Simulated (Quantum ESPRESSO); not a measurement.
Single-point calculation of Al2O3 (part 3 of 3)

Continued. System: Al2O3 (10 atoms in the cell). Method: Kohn-Sham DFT of a periodic cell, PBE, SSSP 1.3 efficiency PBE, no spin polarisation (Quantum ESPRESSO 7.5); cutoff 748.31 eV, 6×6×6 k-mesh, fermi-dirac of 0.05 eV. The structure derives from a Materials Project entry. The volume is scaled by 1.02.

Geometry of the input (Å; fractional positions):
```
4.4628  -2.8889  0.0000
4.4628  2.8889  0.0000
-2.2030  0.0000  4.6887
Al 0.7420  0.9273  0.4190
Al 0.2580  0.0727  0.5810
Al 0.9273  0.7420  0.9190
Al 0.0727  0.2580  0.0810
O  0.3927  0.1806  0.3550
O  0.9574  0.0426  0.2500
O  0.8194  0.6073  0.1450
O  0.6073  0.8194  0.6450
O  0.0426  0.9574  0.7500
O  0.1806  0.3927  0.8550
```

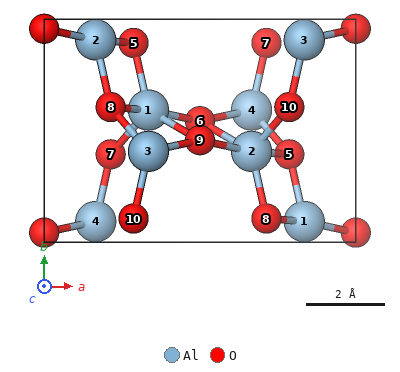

*The structure as given in the input (ball-and-stick view of the cell 2 times as large as that of the calculation, set on its symmetry axes, along the c axis; atoms are numbered from 1 in the order of the input).*

The program's output, continued
```
          k =-0.0993-0.4601 0.1423 (  5620 PWs)   bands (ev):

   -14.6823 -13.7493 -13.6579 -13.2511 -12.8423 -12.6210  -2.4890  -1.9494
    -1.4299  -0.8756  -0.7226  -0.3933   0.3144   0.9179   1.2108   1.4180
     1.6171   1.9127   2.1622   2.2828   2.4605   2.8102   2.9542   3.0959
     9.8446  11.4162  11.8462  12.3181  12.3725  13.0930  14.1841  14.3949
    15.0252

          k =-0.0993-0.4601 0.3313 (  5617 PWs)   bands (ev):

   -14.5073 -13.9309 -13.6336 -13.2578 -12.8670 -12.6711  -2.1036  -1.7317
    -1.5182  -0.7763  -0.6304  -0.3128   0.2316   0.6621   0.9314   1.0680
     1.6331   1.8711   2.0035   2.2732   2.5035   2.9352   3.0063   3.0976
    10.3741  11.6206  11.7755  11.9920  12.3567  13.3679  13.9933  14.3614
    14.8510

          k =-0.0993-0.4601-0.6136 (  5617 PWs)   bands (ev):

   -14.2933 -14.1790 -13.5499 -13.3240 -12.8274 -12.7255  -1.9110  -1.7216
    -1.1531  -1.1310  -0.3785  -0.1617   0.0853   0.3657   0.7811   0.8818
     1.6530   1.8694   2.0452   2.2648   2.5807   2.8573   3.0301   3.1108
    10.9193  11.2728  11.5663  11.8995  12.8573  13.4193  13.8846  14.4631
    14.6565

          k =-0.0993-0.4601-0.4246 (  5625 PWs)   bands (ev):

   -14.4980 -13.9799 -13.5252 -13.3583 -12.8082 -12.6978  -2.0749  -1.7519
    -1.5858  -0.8261  -0.6198   0.0077   0.2265   0.4141   0.8841   1.0520
     1.6320   1.8828   2.0964   2.3467   2.6484   2.7134   3.0137   3.0770
    10.5647  11.2258  11.6589  12.0303  12.6547  13.5512  13.9189  14.2663
    14.6463

          k =-0.0993-0.4601-0.2356 (  5626 PWs)   bands (ev):

   -14.6778 -13.8302 -13.5244 -13.3301 -12.8079 -12.6330  -2.4704  -2.0180
    -1.4437  -0.8095  -0.7543  -0.2055   0.3010   0.5793   1.2746   1.4912
     1.6854   1.9350   2.0671   2.4328   2.5583   2.6888   2.9030   3.0692
    10.0172  11.1290  11.9796  12.0152  12.6521  13.2328  13.8505  14.5275
    14.9886

          k = 0.0000-0.3067 0.0000 (  5617 PWs)   bands (ev):

   -14.8676 -13.5603 -13.5520 -13.3286 -12.8427 -12.5750  -2.8084  -2.2711
    -1.1505  -1.0433  -0.8956  -0.4867   0.5846   1.1006   1.2324   1.4155
     1.6006   2.1182   2.2676   2.3912   2.5461   2.7327   3.0774   3.2453
     8.8115  11.4256  12.3192  12.3675  12.8399  12.8519  13.6376  14.4073
    14.9089

          k = 0.0000-0.3067 0.1890 (  5616 PWs)   bands (ev):

   -14.7956 -13.7109 -13.4806 -13.3344 -12.8448 -12.5931  -2.6326  -2.2092
    -1.4046  -0.9032  -0.6965  -0.4170   0.5614   0.9261   0.9928   1.6124
     1.7032   1.7055   2.2016   2.4599   2.5776   2.7676   3.0664   3.2279
     9.1284  11.5412  12.0284  12.1732  12.6692  13.1309  13.8657  14.2230
    14.9720

          k = 0.0000-0.3067 0.3779 (  5615 PWs)   bands (ev):

   -14.5920 -13.9726 -13.4428 -13.3494 -12.8172 -12.6505  -2.3303  -2.0333
    -1.4754  -0.7311  -0.4787  -0.2425   0.3340   0.5166   0.9041   1.0116
     1.7592   1.9789   2.0203   2.3956   2.6410   2.8785   2.9989   3.1852
     9.8800  11.4581  11.6667  11.8602  12.6221  13.7252  13.8435  14.3329
    14.8150

          k = 0.0000-0.3067-0.5669 (  5610 PWs)   bands (ev):

   -14.2952 -14.2952 -13.3948 -13.3948 -12.7383 -12.7383  -2.1296  -2.1296
    -0.9449  -0.9449  -0.2456  -0.2456   0.1706   0.1706   0.8046   0.8046
     1.8915   1.8915   2.2117   2.2117   2.7763   2.7763   3.0857   3.0857
    10.7276  10.7276  11.6723  11.6723  13.1499  13.1499  14.4282  14.4287
    14.7996

          k = 0.3971-0.0000 0.1866 (  5613 PWs)   bands (ev):

   -14.6892 -13.8558 -13.6080 -13.0784 -12.8368 -12.7335  -2.4918  -1.8955
    -1.6246  -1.0002  -0.4022   0.1912   0.3365   0.4298   0.8229   1.0335
     1.8188   1.9620   2.1464   2.3430   2.4373   2.9477   3.0953   3.2261
     9.5616  11.6735  12.1019  12.5227  12.6931  12.8203  13.4286  14.1855
    14.7058

          k = 0.3971-0.0000 0.3755 (  5632 PWs)   bands (ev):

   -14.5366 -13.9326 -13.7740 -13.0267 -12.8008 -12.7627  -2.1465  -1.9061
    -1.7867  -0.8313  -0.4132  -0.0738   0.2423   0.6585   0.9877   1.0168
     1.6231   1.8891   1.9796   2.4135   2.5126   2.7761   3.1147   3.1741
    10.2815  11.5104  11.7636  12.2234  12.2397  13.3134  13.3945  14.2178
    14.9776

          k = 0.3971-0.0000 0.5645 (  5617 PWs)   bands (ev):

   -14.2873 -14.0584 -13.8904 -13.0631 -12.8230 -12.7633  -2.1462  -1.7025
    -1.3716  -0.8345  -0.6934  -0.1352   0.3006   0.8450   0.9195   1.3603
     1.3973   1.7471   1.7957   2.1307   2.6356   2.6656   2.9397   3.1370
    11.1044  11.2527  11.5665  12.0644  12.4512  13.1161  13.9407  14.1290
    15.1227

          k = 0.3971-0.0000-0.3804 (  5624 PWs)   bands (ev):

   -14.3587 -14.0140 -13.7168 -13.2172 -12.8657 -12.7341  -2.1617  -1.7575
    -1.1726  -0.8333  -0.4188  -0.4138   0.4311   0.8653   1.1249   1.1944
     1.4941   1.5183   1.8985   1.9465   2.5571   2.6729   2.8099   3.1334
    10.3092  11.6153  12.1869  12.2231  12.9120  13.1878  13.7944  14.3157
    14.8708

          k = 0.3971-0.0000-0.1914 (  5623 PWs)   bands (ev):

   -14.5926 -13.7837 -13.4540 -13.4495 -12.8746 -12.7210  -2.1095  -2.0722
    -1.2388  -0.9077  -0.8379   0.2522   0.5719   0.9089   1.0836   1.1099
     1.2697   1.7506   1.9315   2.2027   2.4832   2.5284   2.8886   3.1971
     9.6708  11.7532  12.4398  12.5178  13.2151  13.4721  13.7599  14.1843
    14.2266

          k = 0.3971-0.0000-0.0024 (  5618 PWs)   bands (ev):

   -14.7098 -13.6820 -13.6248 -13.2196 -12.8631 -12.7233  -2.4575  -1.9829
    -1.3328  -1.0361  -0.7250   0.2707   0.4961   0.6736   0.9068   1.0741
     1.6661   1.9750   2.0531   2.2432   2.4449   2.7488   2.9933   3.2476
     9.3629  12.0681  12.1269  12.4698  12.9650  13.4155  13.6121  14.0119
    14.2796

          k =-0.0993-0.7668-0.0466 (  5629 PWs)   bands (ev):

   -14.5789 -13.9934 -13.6091 -13.0815 -12.8241 -12.7389  -2.3946  -1.8119
    -1.5297  -0.8513  -0.5219  -0.1119   0.0036   0.7634   0.9697   1.1838
     1.6897   1.9877   2.1381   2.2629   2.4354   2.9030   3.0112   3.0974
    10.2574  11.2351  11.7559  12.4460  12.7470  13.2164  13.6080  14.1704
    14.5168

          k =-0.0993-0.7668 0.1423 (  5624 PWs)   bands (ev):

   -14.4715 -14.0042 -13.7388 -13.0636 -12.8268 -12.7500  -2.1393  -1.8698
    -1.4777  -0.7958  -0.6385  -0.1791   0.0205   0.8908   1.0372   1.1899
     1.6069   1.8539   1.9732   2.2967   2.4814   2.7149   2.9791   3.1641
    10.8649  11.1099  11.6759  12.1577  12.5736  13.2334  13.7567  14.2563
    14.6021

          k =-0.0993-0.7668 0.3313 (  5611 PWs)   bands (ev):

   -14.3070 -13.9977 -13.8549 -13.1429 -12.8439 -12.7608  -2.0250  -1.4865
    -1.2600  -1.1251  -0.7794  -0.0099   0.1588   0.7778   1.0914   1.3297
     1.5148   1.6576   1.7815   2.0357   2.5193   2.7146   2.9171   3.0847
    11.1835  11.3277  11.7873  12.0069  12.6470  13.1536  13.9140  14.3788
    14.6959

          k =-0.0993-0.7668-0.6136 (  5623 PWs)   bands (ev):

   -14.2763 -14.0910 -13.6159 -13.3408 -12.8437 -12.7632  -1.9041  -1.6088
    -1.2556  -1.0297  -0.4471  -0.3191   0.4582   0.6881   1.1323   1.1721
     1.4156   1.6088   1.8408   1.9007   2.5659   2.7669   2.8064   3.0093
    10.7038  11.3971  12.1977  12.3268  13.0283  13.4453  13.6580  14.2351
    14.6005

          k =-0.0993-0.7668-0.4246 (  5618 PWs)   bands (ev):

   -14.4818 -13.8846 -13.5861 -13.3544 -12.8443 -12.7510  -2.0276  -1.7650
    -1.1704  -1.0443  -0.9032   0.2667   0.5520   0.7108   0.7286   1.3607
     1.4650   1.5591   1.9732   2.1010   2.4928   2.6584   2.8533   3.0918
    10.2310  11.6893  12.3280  12.3426  12.8518  13.4971  13.8051  14.2155
    14.3766

          k =-0.0993-0.7668-0.2356 (  5616 PWs)   bands (ev):

   -14.5884 -13.8676 -13.6450 -13.1709 -12.8381 -12.7393  -2.3485  -1.7440
    -1.3999  -0.9285  -0.7807   0.1005   0.2325   0.6571   1.0890   1.1872
     1.7020   1.7581   2.1417   2.1884   2.4244   2.7458   2.9628   3.1271
    10.0452  11.6749  12.0225  12.4077  12.6870  13.2427  13.8242  14.1998
    14.3421

          k =-0.0000-0.6134-0.0000 (  5619 PWs)   bands (ev):

   -14.6193 -13.9385 -13.5958 -13.1763 -12.8225 -12.6584  -2.5073  -1.6825
    -1.6527  -0.7713  -0.5277  -0.4549  -0.0438   0.9104   1.2537   1.4510
     1.6197   2.1846   2.2100   2.2352   2.3437   2.7739   2.9230   2.9550
    10.3947  11.2314  11.3513  12.4163  12.5620  13.1980  14.1679  14.3109
    14.8523

          k =-0.0000-0.6134 0.1890 (  5636 PWs)   bands (ev):

   -14.5686 -13.9034 -13.6579 -13.2009 -12.8312 -12.6781  -2.3425  -1.6919
    -1.5541  -0.7637  -0.7082  -0.2944   0.0076   0.8287   1.2413   1.4129
     1.6189   1.9295   2.1129   2.2152   2.4122   2.7955   2.8733   3.0387
    10.5525  11.2134  11.6539  12.3051  12.5296  13.0887  14.0636  14.3723
    14.7787

          k =-0.0000-0.6134 0.3779 (  5622 PWs)   bands (ev):

   -14.4221 -13.9690 -13.6508 -13.2954 -12.8314 -12.7296  -1.9527  -1.6470
    -1.3313  -0.9840  -0.8212   0.0325   0.1239   0.6509   0.8598   1.3152
     1.6720   1.6945   2.0044   2.0581   2.5521   2.7959   2.8791   3.0646
    10.8594  11.3820  11.9164  12.1313  12.4179  13.3824  14.0652  14.1224
    14.6089

          k =-0.0000-0.6134-0.5669 (  5620 PWs)   bands (ev):

   -14.2025 -14.2025 -13.4700 -13.4700 -12.7911 -12.7911  -1.6251  -1.6251
    -1.2725  -1.2725  -0.3390  -0.3390   0.3812   0.3812   0.9400   0.9400
     1.7163   1.7163   1.9721   1.9721   2.6875   2.6875   2.9836   2.9836
    11.2022  11.2022  11.9349  11.9349  13.1448  13.1448  14.1088  14.1089
    14.5507

          k =-0.5956 0.0000-0.2799 (  5608 PWs)   bands (ev):

   -14.4921 -14.0933 -13.6228 -12.9722 -12.8412 -12.8224  -2.2805  -1.8502
    -1.3645  -0.7490  -0.6710  -0.1723   0.0466   0.7741   0.9342   1.0813
     1.6020   2.0053   2.0058   2.1853   2.4416   2.9255   3.1145   3.1570
    10.6742  10.7858  12.0163  12.7531  13.0273  13.0316  13.0508  14.1423
    14.2458

          k =-0.5956 0.0000-0.0909 (  5640 PWs)   bands (ev):

   -14.4678 -14.0002 -13.7182 -13.0366 -12.8265 -12.8191  -2.2099  -1.6882
    -1.3634  -0.9639  -0.7006  -0.0678   0.1824   0.8638   0.9769   1.1116
     1.5996   1.7349   2.0003   2.1755   2.4960   2.7179   3.0668   3.1252
    10.5079  11.3402  12.0685  12.3646  12.8493  13.0928  13.5639  14.1719
    14.3545

          k =-0.5956 0.0000 0.0981 (  5620 PWs)   bands (ev):

   -14.3693 -13.9406 -13.7689 -13.2162 -12.8118 -12.8102  -2.0389  -1.4448
    -1.2279  -1.1940  -0.8526   0.2898   0.3210   0.7378   0.9691   1.3139
     1.5547   1.6096   1.6610   2.0976   2.5036   2.5996   2.9391   2.9820
    10.6297  11.5320  12.1056  12.3457  12.9726  13.4211  13.7262  14.4048
    14.4765

          k =-0.5956 0.0000-0.8468 (  5626 PWs)   bands (ev):

   -14.1827 -14.1827 -13.4814 -13.4814 -12.8066 -12.8066  -1.7760  -1.7760
    -1.1185  -1.1185  -0.3562  -0.3562   0.6501   0.6501   1.1988   1.1988
     1.5823   1.5823   1.6890   1.6890   2.6617   2.6617   2.8244   2.8244
    10.9771  10.9771  12.4020  12.4020  13.4320  13.4320  13.9713  13.9713
    14.6892

     the Fermi energy is     5.9589 ev

!    total energy              =    -409.26662808 Ry
     total all-electron energy =     -2846.919109 Ry
     estimated scf accuracy    <          3.2E-10 Ry
     smearing contrib. (-TS)   =       0.00000000 Ry
     internal energy E=F+TS    =    -409.26662808 Ry

     The total energy is F=E-TS. E is the sum of the following terms:
     one-electron contribution =     -95.04399945 Ry
     hartree contribution      =      76.31306858 Ry
     xc contribution           =     -56.08774459 Ry
     ewald contribution        =    -138.77858317 Ry
     one-center paw contrib.   =    -195.66936945 Ry

     convergence has been achieved in  11 iterations

     Forces acting on atoms (cartesian axes, Ry/au):

     atom    1 type  1   force =    -0.00127994   -0.00185613    0.00060946
     atom    2 type  1   force =     0.00127994    0.00185613   -0.00060946
     atom    3 type  1   force =    -0.00127994    0.00185613    0.00060946
     atom    4 type  1   force =     0.00127994   -0.00185613   -0.00060946
     atom    5 type  2   force =    -0.00435179   -0.00300355   -0.00141588
     atom    6 type  2   force =     0.00000000   -0.00395781   -0.00000000
     atom    7 type  2   force =     0.00435179   -0.00300355    0.00141588
     atom    8 type  2   force =     0.00435179    0.00300355    0.00141588
     atom    9 type  2   force =    -0.00000000    0.00395781    0.00000000
     atom   10 type  2   force =    -0.00435179    0.00300355   -0.00141588

     Total force =     0.013153     Total SCF correction =     0.000035

     Computing stress (Cartesian axis) and pressure

          total   stress  (Ry/bohr**3)                   (kbar)     P=      -20.86
  -0.00014455  -0.00000000   0.00002329          -21.26       -0.00        3.43
   0.00000000  -0.00014891  -0.00000000            0.00      -21.90       -0.00
   0.00002329  -0.00000000  -0.00013195            3.43       -0.00      -19.41

=------------------------------------------------------------------------------=
   JOB DONE.
=------------------------------------------------------------------------------=
```

Summary

| quantity | value |
| --- | --- |
| outcome | converged |
| space group (tolerance 0.01 Å) | C2/c (15) |
| electrons treated | 48 |
| free energy | −5568.3561 eV |
| Fermi energy | 5.959 eV |
| gap on the k-point mesh | 4.46 eV |
| pressure | −2.09 GPa |
| largest force (length of the vector) | 0.141 eV/Å |
| hardware | 2 threads of Arm Neoverse V1, 24 GiB of memory available, shared host |
| wall time | 2.8 min (CPU time 5.5 min) |
| peak memory | 0.8 GiB |
